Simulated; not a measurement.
# MoS$_{2}$: geometry relaxation (part 1 of 2)

- system: MoS$_{2}$ (P1, 6 atoms in the cell)
- method: DFT PBE+D3(BJ), scalar-relativistic, plane waves, PAW, no spin polarisation

The structure derives from an entry of the Crystallography Open Database. It belongs to a series of runs on one base structure; here: all atoms moved at random, sigma 0.1 A a component; relaxed back. Figures and captions count atoms from 1; the log counts them from 0 in places.

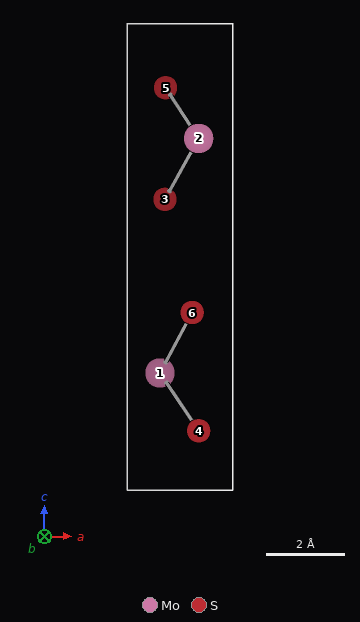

*The structure as given in the input (ball-and-stick view of the cell of the calculation, set on other vectors, along the b axis; atoms are numbered from 1 in the order of the input).*

Near neighbours in the crystal (not all of them lie inside the picture): Mo has 6 S at 2.11 to 2.46 Å; S has 3 Mo at 2.11 to 2.46 Å.

**Results in brief**

| quantity | value |
| --- | --- |
| outcome | converged |
| space group (tolerance 0.01 Å) | P1 (1) → P6₃/mmc (194) |
| electrons treated | 52 |
| free energy | −13528.0978 eV |
| Fermi energy | 11.860 eV |
| gap on the k-point mesh | 0.78 eV |
| pressure | 0.00 GPa |
| final volume | 103.85 Å³ |
| largest force (length of the vector) at the end | 0.001 eV/Å |
| final cell | a = 3.149 Å, b = 3.149 Å, c = 12.090 Å, α = 90.01°, β = 90.01°, γ = 120.00° |
| hardware | 1 thread of Intel Xeon @ 2.50GHz (Skylake/Cascade Lake), 64 GiB of memory available, shared host |
| wall time | 4.2 min |
| peak memory | 0.7 GiB |

**Input file**
```yaml
crystal:
  lattice:
    - [3.1493511271, 0.0, 0.0]
    - [-1.5746755636, 2.7274180815, 0.0]
    - [0.0, 0.0, 12.0907538561]
  atoms:
    - { symbol: Mo, position: [0.3513884298, 0.6901960107, 0.2514334959] }
    - { symbol: Mo, position: [0.6262589106, 0.3228428708, 0.7540074155] }
    - { symbol: S, position: [0.3194565382, 0.6429385709, 0.6235155157] }
    - { symbol: S, position: [0.6538833767, 0.3226766045, 0.1274659127] }
    - { symbol: S, position: [0.3374750214, 0.6370666677, 0.8626534174] }
    - { symbol: S, position: [0.7115377233, 0.3842792755, 0.3809242429] }
basis:
  ecutwfc: 420
kpoints:
  mp_grid: { grid: [12, 12, 2] }
hamiltonian:
  xc: pbe
  dispersion: d3bj
scf:
  occupations: { method: gaussian, width: 0.05 }
output:
  forces: true
  stress: true
  eigenvalues: true
  write_density: true
  write_potential: true
  elf: true
  volumetric_format: npy
relax:
  adjacent_minimum: "off"
  f_tol: 0.01
  max_steps: 80
  cell: { stress_tol: 0.1 }
```

Launch command:
```bash
dft run input.yaml --threads 1 --pin off --max-ram 2560MiB --backend cpu --events-out ev --progress --plain --runs-dir out
```

**Output**
```
Engine: dft, x86_64-unknown-linux-gnu
Pseudopotentials: kind: paw
Pseudopotential: Mo, paw, valence charge 14, recommended cutoff 420 eV (normal), Mo.paw
Pseudopotential: S, paw, valence charge 6, recommended cutoff 420 eV (normal), S.paw
Functional definition: PBE
  parameter kappa = 0.804
  parameter beta = 0.06672455060314922
  exchange = pbe_x(kappa = kappa, mu = beta*pi^2/3)
  correlation = pbe_c(beta = beta)
Crystal: 6 atoms, lattice volume = 103.855 Å³
Basis set: ecut = 420 eV, 2009 PW (Γ), exchange–correlation on 48×48×162 points (8 copies of the dense FFT grid, shifted against one another)
Bands: 32, of which v1, the nominal top of the filled ones, is band 26 counted from 1 (25 counted from 0)
Symmetry: 1 space group operations
Space group: P1 (ITA 1), of the structure as read, at distance tolerance 4.7e-5 Å
k-points: 148 of 288 (time reversal used)
Non-local potential: Mo, projectors of the file, l = 0: 3, l = 1: 2, l = 2: 2, l = 3: 1
Non-local potential: S, projectors of the file, l = 0: 2, l = 1: 2, l = 2: 2
PAW form: soft (Blöchl's): semilocal exchange-correlation on the pseudo side does not see the compensation charge
PAW one-centre angular grid: Mo, 590 points (default); XC on 64 Gauss nodes
PAW one-centre angular grid: S, 110 points (default); XC on 64 Gauss nodes
Initial density: superposition of atomic densities (neutral atoms: chi_scale 0, normalization atom), corrected by the library's trained network
Initial wavefunctions: pseudopotential atomic-orbital guess
Functional: x = pbe(κ = 0.804, μ = 0.2195149727645171), c = pbe(β = 0.06672455060314922)
SCF iter   1: F=—  HF=-13526.948684 eV  |F-HF|=—  |Δ(HF+E_count)|=         —  Δρ=6.76e-3  dr2=1.12e-1  ethr=1.77e-3  ⟨swp⟩=7.4  Hψ=22597  notcnv=0
preconditioner: auto → Resta (q_TF=auto, 2.431 Å⁻¹)  ε∞=8.4  [insulator: Δε(μ)=0.167 eV  Ē_g=8.030 eV  σ=0.050 eV  W_gap=0.98  n_scr=26 (ndim 8)  ℏωp=21.9 eV  f_vac=0.019  D(μ)=0.02/eV (n_scr^D=0)  ε∞_Penn≈8.4]
SCF iter   2: F=—  HF=-13526.943137 eV  |F-HF|=—  |Δ(HF+E_count)|=   5.55e-3  Δρ=3.59e-3  dr2=5.98e-3  ethr=2.16e-4  ⟨swp⟩=1.7  Hψ=6169  notcnv=0  defer=180
SCF iter   3: F=—  HF=-13526.945975 eV  |F-HF|=—  |Δ(HF+E_count)|=   2.84e-3  Δρ=1.53e-3  dr2=1.43e-3  ethr=1.15e-5  ⟨swp⟩=2.0  Hψ=6663  notcnv=0  defer=180
SCF iter   4: F=—  HF=-13526.946758 eV  |F-HF|=—  |Δ(HF+E_count)|=   7.84e-4  Δρ=3.75e-4  dr2=2.81e-4  ethr=2.75e-6  ⟨swp⟩=2.0  Hψ=6738  notcnv=0  defer=180
SCF iter   5: F=—  HF=-13526.946743 eV  |F-HF|=—  |Δ(HF+E_count)|=   1.55e-5  Δρ=1.27e-4  dr2=2.61e-5  ethr=5.41e-7  ⟨swp⟩=2.0  Hψ=6487  notcnv=0  defer=180
SCF iter   6: F=—  HF=-13526.946747 eV  |F-HF|=—  |Δ(HF+E_count)|=   3.83e-6  Δρ=3.98e-5  dr2=4.03e-6  ethr=5.01e-8  ⟨swp⟩=2.0  Hψ=6806  notcnv=0  defer=181
SCF iter   7: F=—  HF=-13526.946748 eV  |F-HF|=—  |Δ(HF+E_count)|=   9.28e-7  Δρ=1.34e-5  dr2=4.08e-7  ethr=7.76e-9  ⟨swp⟩=2.0  Hψ=6865  notcnv=0  defer=181
SCF iter   8: F=—  HF=-13526.946748 eV  |F-HF|=—  |Δ(HF+E_count)|=   1.15e-7  Δρ=7.73e-6  dr2=1.48e-7  ethr=1.92e-10  ⟨swp⟩=14.3  Hψ=35421  notcnv=0
SCF iter   9: F=-13526.946748 eV  HF=-13526.946748 eV  |F-HF|=9.58e-9  |Δ(HF+E_count)|=   2.27e-9  Δρ=3.35e-6  dr2=2.26e-8  ethr=1.92e-10  ⟨swp⟩=9.1  Hψ=30093  notcnv=0
SCF 1 converged in 9 iterations: F = -13526.946748 eV  dr2 = 2.26e-8
  greatest PAW one-centre occupation: 0.998 electrons in one spin orbital (limit 2), on the Mo atom at site 1 (counted from 0), in its partial waves of l = 0
relax step   1: F+E_penalty+E_count = -13526.94674768 eV  Δ(F+E_penalty+E_count) = +0.000e0 eV  max|allowed force component| = 6.251e0 eV/Å  Δτ_max = 0.0000 Å  P = +11.084 GPa  Ω = 103.855 Å³  (9 SCF iters, dr2 threshold 1.00e-7 eV, accepted)
Crystal: 6 atoms, lattice volume = 103.550 Å³
Basis set: ecut = 420 eV, 2013 PW (Γ), exchange–correlation on 48×48×162 points (8 copies of the dense FFT grid, shifted against one another)
Initial density: handed on by an earlier stage of this run
Initial wavefunctions: those handed on with the density
iter 1 solved again at ethr=9.78e-4 eV; its pass at ethr=3.10e-3 eV (dr2=5.09e-1 eV) is discarded
SCF iter   1: F=—  HF=-13528.113194 eV  |F-HF|=—  |Δ(HF+E_count)|=         —  Δρ=1.33e-2  dr2=4.98e-1  ethr=9.78e-4  ⟨swp⟩=1.0  Hψ=27271  notcnv=0
preconditioner: auto → Resta (q_TF=auto, 2.432 Å⁻¹)  ε∞=8.8  [insulator: Δε(μ)=0.783 eV  Ē_g=7.836 eV  σ=0.050 eV  W_gap=1.00  n_scr=26 (ndim 8)  ℏωp=21.9 eV  f_vac=0.007  D(μ)=0.00/eV (n_scr^D=0)  ε∞_Penn≈8.8]
SCF iter   2: F=—  HF=-13528.064892 eV  |F-HF|=—  |Δ(HF+E_count)|=   4.83e-2  Δρ=6.89e-3  dr2=1.07e-1  ethr=9.57e-4  ⟨swp⟩=1.4  Hψ=4894  notcnv=0
SCF iter   3: F=—  HF=-13528.049811 eV  |F-HF|=—  |Δ(HF+E_count)|=   1.51e-2  Δρ=1.22e-3  dr2=2.26e-3  ethr=2.07e-4  ⟨swp⟩=2.2  Hψ=6676  notcnv=0  defer=6
SCF iter   4: F=—  HF=-13528.049448 eV  |F-HF|=—  |Δ(HF+E_count)|=   3.63e-4  Δρ=2.33e-4  dr2=2.05e-4  ethr=4.35e-6  ⟨swp⟩=2.0  Hψ=6536  notcnv=0  defer=6
SCF iter   5: F=—  HF=-13528.049432 eV  |F-HF|=—  |Δ(HF+E_count)|=   1.55e-5  Δρ=7.30e-5  dr2=2.56e-5  ethr=3.94e-7  ⟨swp⟩=2.4  Hψ=6712  notcnv=0  defer=6
SCF iter   6: F=—  HF=-13528.049429 eV  |F-HF|=—  |Δ(HF+E_count)|=   2.76e-6  Δρ=2.36e-5  dr2=1.85e-6  ethr=4.91e-8  ⟨swp⟩=2.1  Hψ=6598  notcnv=0  defer=6
SCF iter   7: F=-13528.049429 eV  HF=-13528.049429 eV  |F-HF|=3.63e-8  |Δ(HF+E_count)|=   2.17e-7  Δρ=6.75e-6  dr2=1.19e-7  ethr=1.15e-9  ⟨swp⟩=11.5  Hψ=36307  notcnv=0
SCF 2 converged in 7 iterations: F = -13528.049429 eV  dr2 = 1.19e-7
  greatest PAW one-centre occupation: 0.998 electrons in one spin orbital (limit 2), on the Mo atom at site 0 (counted from 0), in its partial waves of l = 0
relax step   2: F+E_penalty+E_count = -13528.04942915 eV  Δ(F+E_penalty+E_count) = -1.103e0 eV  max|allowed force component| = 5.649e-1 eV/Å  Δτ_max = 0.1990 Å  P = -0.470 GPa  Ω = 103.550 Å³  energy of the carried Pulay correction = +3.961e-5 eV  (7 SCF iters, dr2 threshold 6.00e-7 eV, accepted)
Crystal: 6 atoms, lattice volume = 103.363 Å³
iter 1 solved again at ethr=9.09e-5 eV; its pass at ethr=3.10e-3 eV (dr2=4.73e-2 eV) is discarded
SCF iter   1: F=—  HF=-13528.102874 eV  |F-HF|=—  |Δ(HF+E_count)|=         —  Δρ=7.18e-3  dr2=4.60e-2  ethr=9.09e-5  ⟨swp⟩=1.2  Hψ=25600  notcnv=0
preconditioner: auto → Resta (q_TF=auto, 2.433 Å⁻¹)  ε∞=8.8  [insulator: Δε(μ)=0.766 eV  Ē_g=7.850 eV  σ=0.050 eV  W_gap=1.00  n_scr=26 (ndim 8)  ℏωp=21.9 eV  f_vac=0.008  D(μ)=0.00/eV (n_scr^D=0)  ε∞_Penn≈8.8]
SCF iter   2: F=—  HF=-13528.098558 eV  |F-HF|=—  |Δ(HF+E_count)|=   4.32e-3  Δρ=4.01e-3  dr2=1.23e-2  ethr=8.85e-5  ⟨swp⟩=1.0  Hψ=4736  notcnv=0
SCF iter   3: F=—  HF=-13528.097163 eV  |F-HF|=—  |Δ(HF+E_count)|=   1.40e-3  Δρ=4.14e-4  dr2=1.53e-4  ethr=2.37e-5  ⟨swp⟩=2.4  Hψ=7397  notcnv=0
SCF iter   4: F=—  HF=-13528.097202 eV  |F-HF|=—  |Δ(HF+E_count)|=   3.91e-5  Δρ=8.66e-5  dr2=1.09e-5  ethr=2.94e-7  ⟨swp⟩=2.4  Hψ=8486  notcnv=0
SCF iter   5: F=—  HF=-13528.097204 eV  |F-HF|=—  |Δ(HF+E_count)|=   2.49e-6  Δρ=2.02e-5  dr2=1.19e-6  ethr=2.10e-8  ⟨swp⟩=2.0  Hψ=6516  notcnv=0
SCF iter   6: F=-13528.097204 eV  HF=-13528.097204 eV  |F-HF|=6.55e-8  |Δ(HF+E_count)|=   2.67e-7  Δρ=6.34e-6  dr2=1.46e-7  ethr=1.15e-9  ⟨swp⟩=10.7  Hψ=35054  notcnv=0
SCF 3 converged in 6 iterations: F = -13528.097204 eV  dr2 = 1.46e-7
relax step   3: F+E_penalty+E_count = -13528.09720433 eV  Δ(F+E_penalty+E_count) = -4.778e-2 eV  max|allowed force component| = 1.734e-2 eV/Å  Δτ_max = 0.0871 Å  P = +0.208 GPa  Ω = 103.363 Å³  energy of the carried Pulay correction = +6.390e-5 eV  (6 SCF iters, dr2 threshold 6.00e-7 eV, accepted)
Crystal: 6 atoms, lattice volume = 103.675 Å³
iter 1 solved again at ethr=4.10e-7 eV; its pass at ethr=3.10e-3 eV (dr2=2.13e-4 eV) is discarded
SCF iter   1: F=—  HF=-13528.097677 eV  |F-HF|=—  |Δ(HF+E_count)|=         —  Δρ=5.09e-4  dr2=2.01e-4  ethr=4.10e-7  ⟨swp⟩=3.2  Hψ=25612  notcnv=0
preconditioner: auto → Resta (q_TF=auto, 2.432 Å⁻¹)  ε∞=8.8  [insulator: Δε(μ)=0.778 eV  Ē_g=7.836 eV  σ=0.050 eV  W_gap=1.00  n_scr=26 (ndim 8)  ℏωp=21.9 eV  f_vac=0.009  D(μ)=0.00/eV (n_scr^D=0)  ε∞_Penn≈8.8]
SCF iter   2: F=—  HF=-13528.097667 eV  |F-HF|=—  |Δ(HF+E_count)|=   9.60e-6  Δρ=2.85e-4  dr2=6.07e-5  ethr=3.86e-7  ⟨swp⟩=1.0  Hψ=4736  notcnv=0
SCF iter   3: F=—  HF=-13528.097658 eV  |F-HF|=—  |Δ(HF+E_count)|=   8.98e-6  Δρ=3.73e-5  dr2=2.10e-6  ethr=1.17e-7  ⟨swp⟩=2.7  Hψ=7576  notcnv=0
iter 4 did not close the SCF: its close was put off for the readings that it lacked (scf_convergence_deferred on its scf_iter line)
SCF iter   4: F=-13528.097659 eV  HF=-13528.097659 eV  |F-HF|=8.77e-8  |Δ(HF+E_count)|=   5.30e-7  Δρ=1.25e-5  dr2=2.93e-7  ethr=4.03e-9  ⟨swp⟩=2.0  Hψ=6696  notcnv=0
iter 5 did not close the SCF: its close was put off for the readings that it lacked (scf_convergence_deferred on its scf_iter line)
SCF iter   5: F=-13528.097659 eV  HF=-13528.097659 eV  |F-HF|=2.07e-8  |Δ(HF+E_count)|=   1.84e-7  Δρ=3.12e-6  dr2=1.46e-8  ethr=5.63e-10  ⟨swp⟩=2.0  Hψ=6825  notcnv=0
SCF iter   6: F=-13528.097659 eV  HF=-13528.097659 eV  |F-HF|=1.48e-9  |Δ(HF+E_count)|=   2.44e-8  Δρ=7.20e-7  dr2=5.00e-10  ethr=2.80e-11  ⟨swp⟩=5.9  Hψ=28592  notcnv=0
SCF 4 converged in 6 iterations: F = -13528.097659 eV  dr2 = 5.00e-10
relax step   4: F+E_penalty+E_count = -13528.09765876 eV  Δ(F+E_penalty+E_count) = -4.544e-4 eV  max|allowed force component| = 1.216e-2 eV/Å  Δτ_max = 0.0066 Å  P = +0.111 GPa  Ω = 103.675 Å³  energy of the carried Pulay correction = +2.331e-5 eV  (6 SCF iters, dr2 threshold 4.11e-7 eV, accepted)
Crystal: 6 atoms, lattice volume = 103.846 Å³
iter 1 solved again at ethr=5.35e-7 eV; its pass at ethr=3.10e-3 eV (dr2=2.78e-4 eV) is discarded
SCF iter   1: F=—  HF=-13528.097816 eV  |F-HF|=—  |Δ(HF+E_count)|=         —  Δρ=6.20e-4  dr2=2.82e-4  ethr=5.35e-7  ⟨swp⟩=2.1  Hψ=24213  notcnv=0
preconditioner: auto → Resta (q_TF=auto, 2.431 Å⁻¹)  ε∞=8.8  [insulator: Δε(μ)=0.784 eV  Ē_g=7.832 eV  σ=0.050 eV  W_gap=1.00  n_scr=26 (ndim 8)  ℏωp=21.9 eV  f_vac=0.009  D(μ)=0.00/eV (n_scr^D=0)  ε∞_Penn≈8.8]
SCF iter   2: F=—  HF=-13528.097787 eV  |F-HF|=—  |Δ(HF+E_count)|=   2.83e-5  Δρ=3.47e-4  dr2=7.88e-5  ethr=5.35e-7  ⟨swp⟩=1.0  Hψ=4736  notcnv=0
SCF iter   3: F=—  HF=-13528.097795 eV  |F-HF|=—  |Δ(HF+E_count)|=   7.57e-6  Δρ=3.61e-5  dr2=1.56e-6  ethr=1.52e-7  ⟨swp⟩=2.3  Hψ=7516  notcnv=0
SCF iter   4: F=—  HF=-13528.097795 eV  |F-HF|=—  |Δ(HF+E_count)|=   1.55e-7  Δρ=9.87e-6  dr2=1.57e-7  ethr=3.00e-9  ⟨swp⟩=2.6  Hψ=7590  notcnv=0
iter 5 did not close the SCF: its close was put off for the readings that it lacked (scf_convergence_deferred on its scf_iter line)
SCF iter   5: F=-13528.097795 eV  HF=-13528.097795 eV  |F-HF|=8.95e-9  |Δ(HF+E_count)|=   8.35e-8  Δρ=2.51e-6  dr2=1.12e-8  ethr=3.02e-10  ⟨swp⟩=2.0  Hψ=6749  notcnv=0
SCF iter   6: F=-13528.097795 eV  HF=-13528.097795 eV  |F-HF|=7.04e-10  |Δ(HF+E_count)|=   1.18e-8  Δρ=7.07e-7  dr2=7.55e-10  ethr=2.16e-11  ⟨swp⟩=5.9  Hψ=28327  notcnv=0
SCF 5 converged in 6 iterations: F = -13528.097795 eV  dr2 = 7.55e-10
relax step   5: F+E_penalty+E_count = -13528.09779528 eV  Δ(F+E_penalty+E_count) = -1.365e-4 eV  max|allowed force component| = 7.000e-4 eV/Å  Δτ_max = 0.0074 Å  P = -0.001 GPa  Ω = 103.846 Å³  energy of the carried Pulay correction = +1.189e-6 eV  (6 SCF iters, dr2 threshold 1.18e-7 eV, accepted)
Initial wavefunctions: pseudopotential atomic-orbital guess (no wavefunctions were taken with the density)
iter 1 solved again at ethr=1.17e-7 eV; its pass at ethr=3.10e-3 eV (dr2=6.10e-5 eV) is discarded
SCF iter   1: F=—  HF=-13528.097779 eV  |F-HF|=—  |Δ(HF+E_count)|=         —  Δρ=1.54e-6  dr2=3.71e-9  ethr=1.17e-7  ⟨swp⟩=3.7  Hψ=35169  notcnv=0
eigensolver tolerance schedule: the retry pair's looser diagonalisation over-reported the residual by 16469.14 of it (diagonalisation noise at 1.66 of the residual, at the tolerance the schedule requests for it); recorded, not acted on — ethr = c·dr2/N_el stays at c = 1.0e-1
SCF iter   2: F=—  HF=-13528.097795 eV  |F-HF|=—  |Δ(HF+E_count)|=   1.57e-5  Δρ=8.19e-7  dr2=8.29e-10  ethr=7.13e-12  ⟨swp⟩=3.3  Hψ=11339  notcnv=0
SCF iter   3: F=—  HF=-13528.097795 eV  |F-HF|=—  |Δ(HF+E_count)|=  1.56e-10  Δρ=5.58e-7  dr2=3.90e-10  ethr=1.59e-12  ⟨swp⟩=1.1  Hψ=4745  notcnv=0
iter 4 did not close the SCF: its close was put off for the readings that it lacked (scf_convergence_deferred on its scf_iter line)
SCF iter   4: F=-13528.097795 eV  HF=-13528.097795 eV  |F-HF|=7.09e-11  |Δ(HF+E_count)|=  3.67e-10  Δρ=2.58e-7  dr2=9.94e-11  ethr=1.00e-12  ⟨swp⟩=2.0  Hψ=7387  notcnv=0
iter 5 did not close the SCF: its close was put off for the readings that it lacked (scf_convergence_deferred on its scf_iter line)
SCF iter   5: F=-13528.097795 eV  HF=-13528.097795 eV  |F-HF|=1.64e-11  |Δ(HF+E_count)|=  1.27e-11  Δρ=1.48e-7  dr2=2.89e-11  ethr=1.00e-12  ⟨swp⟩=1.0  Hψ=4736  notcnv=0
iter 6 did not close the SCF: its close was put off for the readings that it lacked (scf_convergence_deferred on its scf_iter line)
SCF iter   6: F=-13528.097795 eV  HF=-13528.097795 eV  |F-HF|=1.82e-12  |Δ(HF+E_count)|=  5.46e-12  Δρ=6.48e-8  dr2=5.46e-12  ethr=1.00e-12  ⟨swp⟩=1.0  Hψ=4736  notcnv=0
iter 7 did not close the SCF: its close was put off for the readings that it lacked (scf_convergence_deferred on its scf_iter line)
SCF iter   7: F=-13528.097795 eV  HF=-13528.097795 eV  |F-HF|=0.00e0  |Δ(HF+E_count)|=  3.64e-12  Δρ=2.90e-8  dr2=1.08e-12  ethr=1.00e-12  ⟨swp⟩=1.0  Hψ=4736  notcnv=0
SCF iter   8: F=-13528.097795 eV  HF=-13528.097795 eV  |F-HF|=0.00e0  |Δ(HF+E_count)|=  3.64e-12  Δρ=8.20e-9  dr2=8.02e-14  ethr=1.00e-12  ⟨swp⟩=3.9  Hψ=17853  notcnv=0
SCF 6 converged in 8 iterations: F = -13528.097795 eV  dr2 = 8.02e-14
relax step   6: F+E_penalty+E_count = -13528.09779512 eV  Δ(F+E_penalty+E_count) = +1.637e-7 eV  max|allowed force component| = 7.001e-4 eV/Å  Δτ_max = 0.0000 Å  P = -0.002 GPa  Ω = 103.846 Å³  stress off target by 6.39e-3 GPa  SCF on the basis re-selected at this cell (its energy is not comparable with the rows above)  (8 SCF iters)
```
